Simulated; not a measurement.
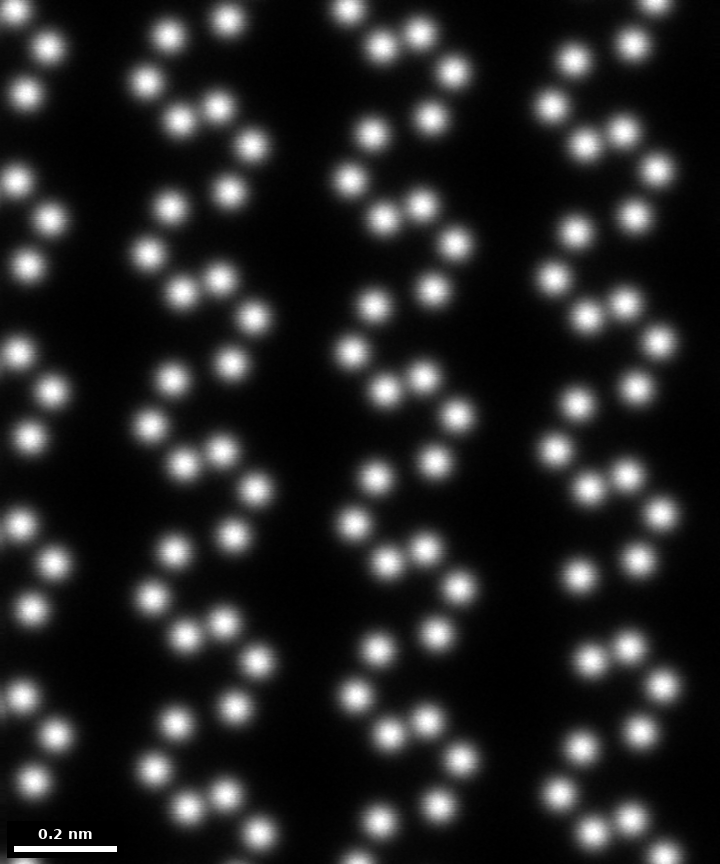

Z-contrast image of S (R-3, No. 148) along [100]. Simulation: incoherent imaging, intensity Z^1.6 per atom, probe width 0.50 Å, thin sample. The probe carries 15 % of its weight in a tail 2.5 times as wide. Shot noise and a slight drift were added.

The sample is 1 repeat (10.4 Å) thick. One point defect was put into the perfect crystal, without relaxing the atoms around it. Brightness is counted from the darkest point of the image. Host structure: the end point of a relaxation with DFT PBEsol, scalar-relativistic, plane waves, PAW.

**Where is the defect (in Å from the left and the top edge), and what does its contrast suggest?**

At about 11 Å from the left and 12 Å from the top. The column has all but vanished there, which points to a vacancy or a much lighter atom. The column holds 1 atom (S) through the sample, and one S atom is missing, so its peak vanishes.

Run time: the PBEsol cell relaxation behind this (6 atoms in its input) took 54 s on one thread (processor not recorded). The program was a development build.
